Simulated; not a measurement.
**Single-point calculation of FeNi**

System: FeNi (2 atoms in the cell).
Method: DFT r2SCAN, scalar-relativistic, plane waves, PAW, spin-polarised.

The structure derives from a Materials Project entry. Figures and captions count atoms from 1; the log counts them from 0 in places.

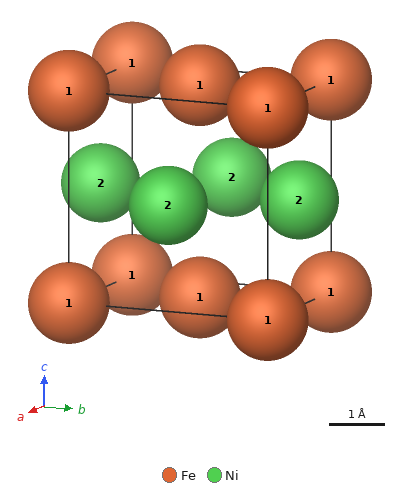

Figure 1. The input geometry (spheres-only view of the cell 2 times as large as that of the calculation, set on its symmetry axes, seen slightly off an axis; atoms are numbered from 1 in the order of the input).

### Input
```yaml
crystal:
  lattice:
    - [1.437016, -1.981312, 0.0]
    - [1.437016, 1.981312, 0.0]
    - [0.0, 0.0, 3.949288]
  atoms:
    - { symbol: Fe, position: [0.0, 0.0, 0.0], spin: 2.54 }
    - { symbol: Ni, position: [0.5, 0.5, 0.5], spin: 0.67 }
magnetization:
  spin_polarized: true
basis:
  ecutwfc: 500
  fft_grid_basis: typed
kpoints:
  mp_grid: { grid: [14, 14, 8] }
hamiltonian:
  xc: r2scan
  pseudopotentials: { kind: paw }
scf:
  occupations: { method: gaussian, width: 0.05 }
output:
  forces: true
  stress: true
  eigenvalues: true
  bader: true
  write_density: true
  volumetric_format: npy
  populations: true
```

Hardware: 2 threads of Arm Neoverse N1, 98 GiB of memory available, shared host.

Launched with:
```bash
dft run input.yaml --threads 2 --pin off --max-ram 4096MiB --backend cpu --events-out ev --progress --plain --runs-dir out
```

### Output
```
Engine: dft, aarch64-unknown-linux-gnu
Pseudopotentials: kind: paw
Pseudopotential: Fe, paw, valence charge 16, recommended cutoff 500 eV (meta_gga), Fe.paw
Pseudopotential: Ni, paw, valence charge 18, recommended cutoff 500 eV (meta_gga), Ni.paw
Functional definition: r2SCAN
  parameter k0 = 0.174
  parameter k1 = 0.065
  parameter a1 = 4.9479
  exchange = r2scan_x(k0 = k0, k1 = k1, a1 = a1)
  correlation = r2scan_c
Crystal: 2 atoms, lattice volume = 22.489 Å³
Basis set: ecut = 500 eV, 585 PW (Γ), exchange–correlation on 72×72×120 points (64 copies of the dense FFT grid, shifted against one another)
Bands: 23, of which v1, the nominal top of the filled ones, is band 17 counted from 1 (16 counted from 0)
Symmetry: 8 space group operations
Space group: Cmmm (ITA 65), of the structure as read, at distance tolerance 2.8e-5 Å
Magnetic group: BNS 65.481 (UNI 579), of the structure as read, at distance tolerance 2.8e-5 Å
k-points: 285 of 1568
Non-local potential: Fe, projectors of the file, l = 0: 3, l = 1: 2, l = 2: 3, l = 3: 1
Non-local potential: Ni, projectors of the file, l = 0: 3, l = 1: 2, l = 2: 3, l = 3: 1
PAW form: soft (Blöchl's): semilocal exchange-correlation on the pseudo side does not see the compensation charge
PAW frozen core: Fe, regenerated for the run's functional (the file was generated under x = pbe(κ = 0.804, μ = 0.2195149727645171), c = pbe(β = 0.06672455060314922))
PAW frozen core: Ni, regenerated for the run's functional (the file was generated under x = pbe(κ = 0.804, μ = 0.2195149727645171), c = pbe(β = 0.06672455060314922))
PAW one-centre angular grid: Fe, 590 points (default); XC on 160 Gauss nodes
PAW one-centre angular grid: Ni, 590 points (default); XC on 160 Gauss nodes
Initial density: superposition of atomic densities (chi_scale 0.1, normalization cell)
Starting moments: Σ|m| = 3.21 μB on 2 of 2 sites
Initial wavefunctions: pseudopotential atomic-orbital guess
Functional: x = r2scan, c = r2scan; τ floored in thin density (d = 2e-4 eV/Å³)
SCF iter   1: F=—  HF=-10329.696399 eV  |F-HF|=—  |Δ(HF+E_count)|=         —  Δρ=9.27e-2 (↑1.32e-2 ↓9.27e-2)  dr2=1.24e0  dr2_τ=1.28e-2  dr2_m=4.80e-1  M=3.401 μB ∫|m|=3.530 μB  β_m=1.00  ethr=3.10e-3  ⟨swp⟩=5.3  Hψ=50635  notcnv=0
Mixer restart at iter 1: flushing history
preconditioner: auto → none  [metal: Δε(μ)=0.007 eV  Ē_g=9.307 eV  σ=0.050 eV  W_gap=0.08  n_scr=6 (ndim 8)  ℏωp=33.2 eV  f_vac=0.000  D(μ)=2.78/eV (n_scr^D=40)  sad-step TF]
SCF iter   2: F=—  HF=-10329.608514 eV  |F-HF|=—  |Δ(HF+E_count)|=   8.79e-2  Δρ=3.04e-2 (↑1.61e-2 ↓3.04e-2)  dr2=2.01e-1  dr2_τ=6.03e-3  dr2_m=5.12e-2  M=3.427 μB ∫|m|=3.706 μB  β_m=1.00  ethr=3.10e-3  ⟨swp⟩=3.3  Hψ=28318  notcnv=0  defer=788  κ⁻¹=1.0e0(r=1)
SCF iter   3: F=—  HF=-10330.404805 eV  |F-HF|=—  |Δ(HF+E_count)|=         —  Δρ=2.82e-2 (↑2.82e-2 ↓1.95e-2)  dr2=5.25e-2  dr2_τ=1.00e-3  dr2_m=9.65e-2  M=3.665 μB ∫|m|=4.039 μB  β_m=1.00  ethr=5.92e-4  ⟨swp⟩=3.1  Hψ=23742  notcnv=0  defer=788
Mixer restart at iter 3: flushing history
SCF iter   4: F=—  HF=-10330.602713 eV  |F-HF|=—  |Δ(HF+E_count)|=   1.98e-1  Δρ=1.98e-2 (↑9.66e-3 ↓1.98e-2)  dr2=1.11e-1  dr2_τ=4.11e-4  dr2_m=9.44e-3  M=3.635 μB ∫|m|=4.047 μB  β_m=1.00  ethr=1.55e-4  ⟨swp⟩=3.1  Hψ=27918  notcnv=0  defer=787  κ⁻¹=1.0e0(r=1)
SCF iter   5: F=—  HF=-10330.776232 eV  |F-HF|=—  |Δ(HF+E_count)|=   1.74e-1  Δρ=7.30e-3 (↑7.30e-3 ↓6.89e-3)  dr2=1.55e-2  dr2_τ=2.66e-4  dr2_m=4.44e-4  M=3.636 μB ∫|m|=4.061 μB  β_m=1.00  ethr=1.55e-4  ⟨swp⟩=2.7  Hψ=21739  notcnv=0  defer=786  κ⁻¹=4.4e-2(r=2)
SCF iter   6: F=—  HF=-10331.020933 eV  |F-HF|=—  |Δ(HF+E_count)|=   2.45e-1  Δρ=7.70e-3 (↑5.10e-3 ↓7.70e-3)  dr2=1.91e-2  dr2_τ=1.48e-4  dr2_m=6.74e-4  M=3.618 μB ∫|m|=4.064 μB  β_m=1.00  ethr=4.57e-5  ⟨swp⟩=2.5  Hψ=28432  notcnv=0  defer=790  κ⁻¹=2.6e-3(r=3)
SCF iter   7: F=—  HF=-10331.222648 eV  |F-HF|=—  |Δ(HF+E_count)|=   2.02e-1  Δρ=3.38e-3 (↑1.45e-3 ↓3.38e-3)  dr2=3.57e-3  dr2_τ=2.52e-5  dr2_m=3.25e-4  M=3.585 μB ∫|m|=4.062 μB  β_m=1.00  ethr=4.57e-5  ⟨swp⟩=3.0  Hψ=27919  notcnv=0  defer=790  κ⁻¹=7.4e-4(r=4)
SCF iter   8: F=—  HF=-10331.228817 eV  |F-HF|=—  |Δ(HF+E_count)|=   6.17e-3  Δρ=1.62e-3 (↑9.93e-4 ↓1.62e-3)  dr2=9.89e-4  dr2_τ=6.34e-6  dr2_m=7.72e-5  M=3.575 μB ∫|m|=4.051 μB  β_m=1.00  ethr=1.05e-5  ⟨swp⟩=2.3  Hψ=23944  notcnv=0  defer=783  κ⁻¹=2.5e-4(r=5)
SCF iter   9: F=—  HF=-10331.230003 eV  |F-HF|=—  |Δ(HF+E_count)|=   1.19e-3  Δρ=2.53e-4 (↑2.53e-4 ↓2.42e-4)  dr2=1.07e-5  dr2_τ=3.82e-7  dr2_m=1.30e-6  M=3.569 μB ∫|m|=4.046 μB  β_m=1.00  ethr=2.91e-6  ⟨swp⟩=2.1  Hψ=18769  notcnv=0  defer=787  κ⁻¹=7.0e-5(r=6)
SCF iter  10: F=—  HF=-10331.230295 eV  |F-HF|=—  |Δ(HF+E_count)|=   2.92e-4  Δρ=2.77e-4 (↑1.52e-4 ↓2.77e-4)  dr2=1.23e-5  dr2_τ=8.74e-8  dr2_m=4.52e-6  M=3.569 μB ∫|m|=4.045 μB  β_m=1.00  ethr=3.15e-8  ⟨swp⟩=2.7  Hψ=24187  notcnv=0  defer=787  κ⁻¹=2.6e-6(r=7)
SCF iter  11: F=—  HF=-10331.230411 eV  |F-HF|=—  |Δ(HF+E_count)|=   1.16e-4  Δρ=1.35e-4 (↑1.35e-4 ↓9.08e-5)  dr2=3.81e-6  dr2_τ=2.90e-8  dr2_m=6.96e-7  M=3.567 μB ∫|m|=4.042 μB  β_m=1.00  ethr=3.15e-8  ⟨swp⟩=2.0  Hψ=22831  notcnv=0  defer=787  κ⁻¹=9.8e-7(r=8)
SCF iter  12: F=—  HF=-10331.230459 eV  |F-HF|=—  |Δ(HF+E_count)|=   4.81e-5  Δρ=5.74e-5 (↑2.22e-5 ↓5.74e-5)  dr2=4.69e-7  dr2_τ=3.50e-9  dr2_m=1.38e-7  M=3.567 μB ∫|m|=4.041 μB  β_m=1.00  ethr=1.12e-8  ⟨swp⟩=2.0  Hψ=22805  notcnv=0  defer=787  κ⁻¹=1.2e-6(r=8)
SCF iter  13: F=—  HF=-10331.230462 eV  |F-HF|=—  |Δ(HF+E_count)|=   2.70e-6  Δρ=2.17e-5 (↑1.86e-5 ↓2.17e-5)  dr2=5.84e-8  dr2_τ=1.19e-9  dr2_m=7.51e-9  M=3.567 μB ∫|m|=4.041 μB  β_m=1.00  ethr=1.38e-9  ⟨swp⟩=2.0  Hψ=22805  notcnv=0  defer=787  κ⁻¹=1.9e-6(r=8)
SCF iter  14: F=—  HF=-10331.230463 eV  |F-HF|=—  |Δ(HF+E_count)|=   6.85e-7  Δρ=1.23e-5 (↑1.00e-5 ↓1.23e-5)  dr2=2.58e-8  dr2_τ=3.25e-10  dr2_m=2.16e-9  M=3.567 μB ∫|m|=4.041 μB  β_m=1.00  ethr=1.72e-10  ⟨swp⟩=2.3  Hψ=23164  notcnv=0  defer=787  κ⁻¹=4.2e-7(r=8)
SCF iter  15: F=—  HF=-10331.230463 eV  |F-HF|=—  |Δ(HF+E_count)|=   1.04e-7  Δρ=5.52e-6 (↑3.62e-6 ↓5.52e-6)  dr2=5.44e-9  dr2_τ=4.41e-11  dr2_m=4.84e-10  M=3.567 μB ∫|m|=4.041 μB  β_m=1.00  ethr=7.59e-11  ⟨swp⟩=2.0  Hψ=22803  notcnv=0  defer=787  κ⁻¹=5.7e-7(r=8)
SCF iter  16: F=-10331.230463 eV  HF=-10331.230463 eV  |F-HF|=1.93e-8  |Δ(HF+E_count)|=   2.39e-8  Δρ=9.97e-6 (↑2.27e-6 ↓9.97e-6)  dr2=2.76e-8  dr2_τ=7.79e-11  dr2_m=3.48e-9  M=3.567 μB ∫|m|=4.041 μB  ethr=1.60e-11  ⟨swp⟩=6.0  Hψ=58046  notcnv=0
SCF 1 converged in 16 iterations: F = -10331.230463 eV  dr2 = 2.76e-8
  greatest PAW one-centre occupation: 1.005 electrons in one spin orbital (limit 2), on the Fe atom at site 0 (counted from 0), in its partial waves of l = 1
```

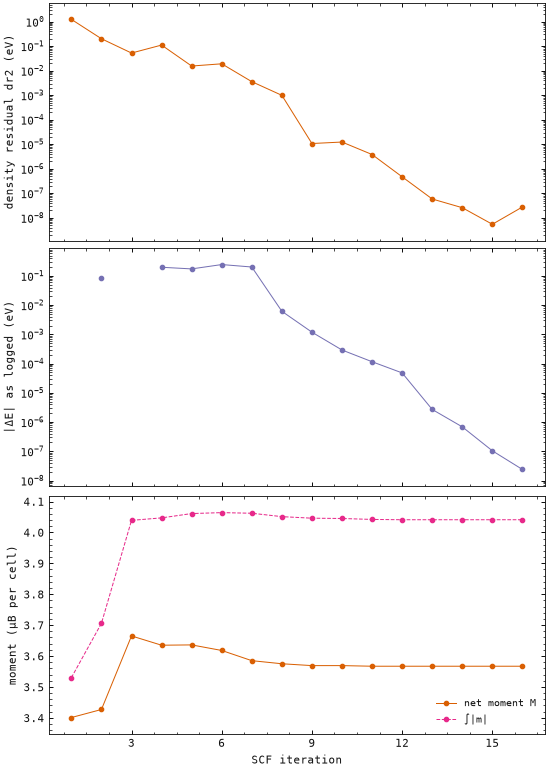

Figure 2. Convergence of the self-consistent field: density residual dr2, size of the energy change and magnetic moment against the SCF iteration. The residual falls unevenly and jumps up by a factor of two or more 2 times on the way down. The net moment goes from 3.4 to 3.6 μB per cell.

```
this state was not tested for a lower state beside it, because the mixer in use, unlike msr1, does not test its closes by its own steps (another_mixer; see scf.mixing.algorithm and scf.lower_state_search)
SCF converged after 16 iterations
Magnetization: 3.5666 μB (18.7833 up, 15.2167 down)
Absolute magnetization: 4.0413 μB (∫|ρ↑−ρ↓|, with the PAW one-centre terms)
Spin contamination: 0.1425 ħ² per cell (⟨S²⟩ above its minimum at these occupations)
Per-site moments (μB) at R_I (Å): [(2.9491518810194366, 1.0073984695329017), (0.7978823156335364, 1.0073984695329017)]
Free energy (F): -10331.230463 eV
Harris-Foulkes:  -10331.230463 eV  (|F-HF|=1.93e-8)
Internal energy: -10331.228520 eV  (E = F + TS)
E sigma→0 (E₀):  -10331.229492 eV
Entropy (-TS):   -0.001943 eV (-0.971 meV/atom)
Fermi energy:    18.341730 eV
--- Per-component energies (eV) ---
  E_band       = -551.024505
  E_kinetic    = 630.080762
  E_local      = -5573.887431  (includes V_loc(G=0)·N_el)
  E_nonlocal   = 863.922774
  E_hartree    = 2337.573962
  E_xc         = -191.650887
  E_vxc        = -284.657158  (∫ρ·V_xc dr)
  E_paw        = -3023.575101  (= ΣΔE_a)
  E_vpaw       = -882.454013  (= ΣTr[D̂ρ^β])
  E_aug_tail   = 0.000506  (compensation charges beyond the density's cutoff)
  E_vtau       = 20.829108  (kinetic-family band-sum trace: ∫τ·v_τ [+ j·A + Jᵃ·Aᵃ] dr)
  E_ewald      = -5373.103561
  E_core_change = -0.589544  (= ΣΔE_core)
  E_smearing   = -0.001943  (= −TS)
  E_closure    = -0.000000  (closes the sum)
  Σ components = -10331.230463   (vs F -10331.230463, Δ=0.00e0)
--- Forces (eV/Å), atoms counted from 1 ---
  atom   1  Fe     0.00000000     0.00000000     0.00000000
  atom   2  Ni     0.00000000     0.00000000     0.00000000
  max |Σ_I F_I| component: 0.00e0 eV/Å
--- Stress (GPa, compression-positive) ---
        2.878125       0.000000       0.000000
        0.000000       0.473952       0.000000
        0.000000       0.000000      -3.190199
  P = ⅓ Tr σ = 0.0540 GPa (0.540 kbar)
--- Band table (eV; the first three rows and the last of 570) ---
  k-point 0 ↑: bands = ["-89.4239", "-74.4295", "-48.4319", "-48.2744", "-48.1086", "-39.3285", "-38.8612", "-38.8040", "8.9351", "12.4853", "13.9089", "14.9118", "15.0368", "15.1264", "15.8759", "16.0884", "16.7086", "16.7233", "17.4747", "18.4147", "24.8787", "36.5903", "37.8269"]
  k-point 1 ↑: bands = ["-89.4239", "-74.4295", "-48.4317", "-48.2744", "-48.1086", "-39.3292", "-38.8613", "-38.8040", "9.1053", "12.4879", "13.9408", "14.9903", "15.0285", "15.0896", "15.8755", "16.0443", "16.6982", "16.7017", "17.3636", "17.6878", "25.9250", "36.7945", "38.1071"]
  k-point 2 ↑: bands = ["-89.4239", "-74.4296", "-48.4311", "-48.2743", "-48.1085", "-39.3307", "-38.8615", "-38.8039", "9.6032", "12.4317", "14.0279", "14.9803", "14.9907", "15.2157", "15.8745", "15.9028", "16.3235", "16.6850", "16.7118", "17.0607", "28.2675", "37.3967", "38.9201"]
  k-point 284 ↓: bands = ["-88.0051", "-69.8532", "-47.0080", "-46.9830", "-46.9568", "-34.8439", "-34.6667", "-34.6198", "14.5920", "15.0227", "15.6111", "16.0845", "16.4370", "17.4802", "18.3159", "18.9873", "19.5231", "21.1082", "23.5263", "24.3114", "25.7213", "27.7130", "31.5567"]
--- Löwdin populations: 2 sites ---
  site symbol       q [e]    m [muB]
     0     Fe     15.7025     2.9846
     1     Ni     17.8018     0.7704
  spilling = 0.014579 (of n_electrons = 34.000000)
--- Bader charges: 2 sites ---
  site symbol  charge [e]  shift [e]    m [muB]
     0     Fe      0.2542     0.0007     2.9070
     1     Ni     -0.2542     0.0007     0.6596
  estimated error of the sums over rays = 1.7e-4 e
```

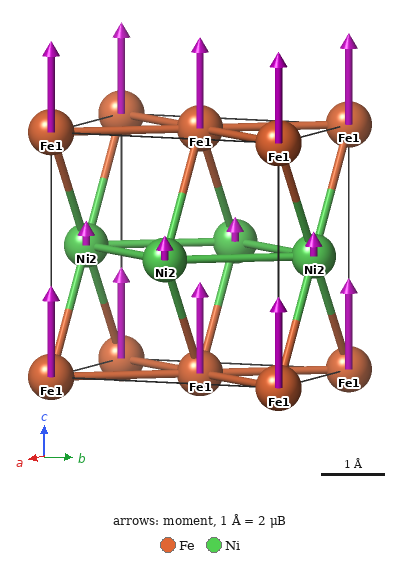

Figure 3. Magnetic moments of the sites as pink arrows (ball-and-stick view of the cell 2 times as large as that of the calculation, set on its symmetry axes, seen slightly off an axis; atoms are numbered from 1 in the order of the input); small moments hardly show. The run is collinear, so the axis drawn is arbitrary. Site moments: Fe1 (2.95 μB); Ni2 (0.80 μB). They are counted near the atoms and needn't add up to the moment of the cell.

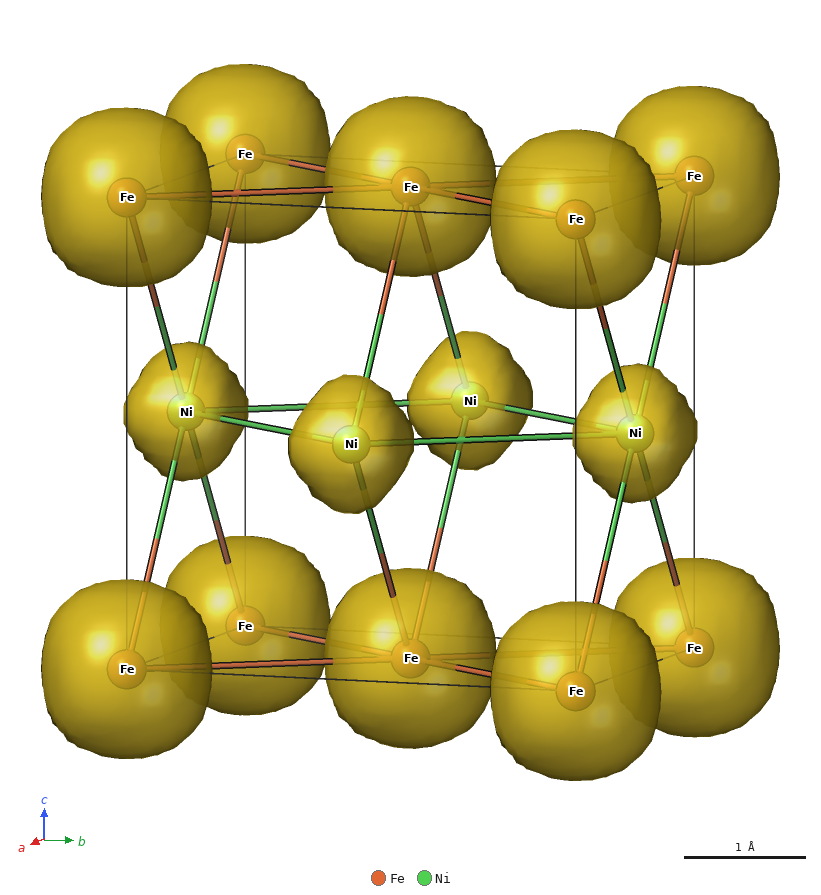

Figure 4. Isosurface of the spin density (up minus down) at +0.4 e/Å³ (yellow), seen slightly off an axis. Sticks mark near contacts. The outline is the cell set on symmetry axes. The cell of the calculation (2 atoms) carries 3.6 μB net. The fields are those of the smooth PAW valence density.

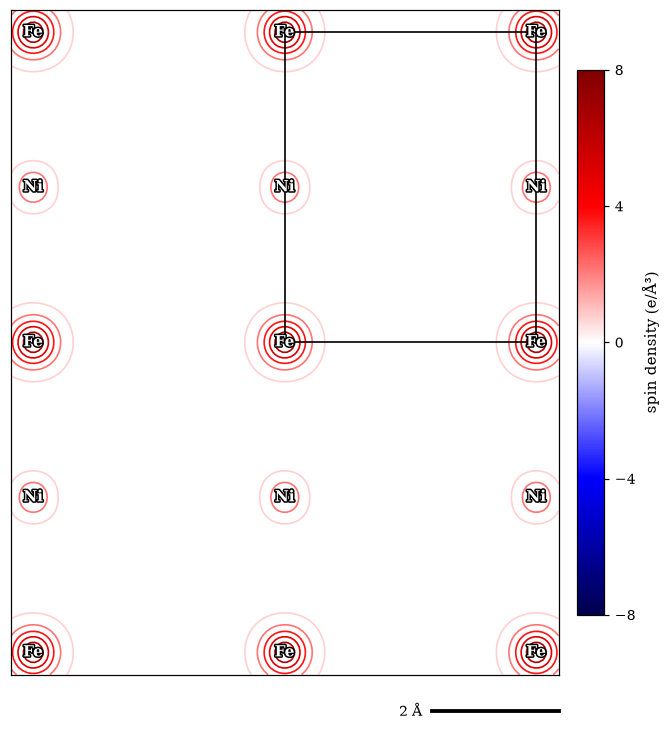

Figure 5. Magnetisation density (up minus down) on the (101̄) plane of the conventional cell. The cell of the calculation (2 atoms) carries 3.6 μB net.

### Summary

- outcome: converged
- space group (tolerance 0.01 Å): Cmmm (65)
- electrons treated: 34
- free energy: −10331.2305 eV
- Fermi energy: 18.342 eV
- gap on the k-point mesh: none (metallic)
- net moment of the cell: 3.57 μB
- integrated absolute moment: 4.04 μB
- pressure: 0.05 GPa
- largest force (length of the vector): under 0.001 eV/Å
- wall time: 96 s (CPU time 3 min)
- peak memory: 0.6 GiB

### Remarks

The program warns: the state was not tested for a lower one.
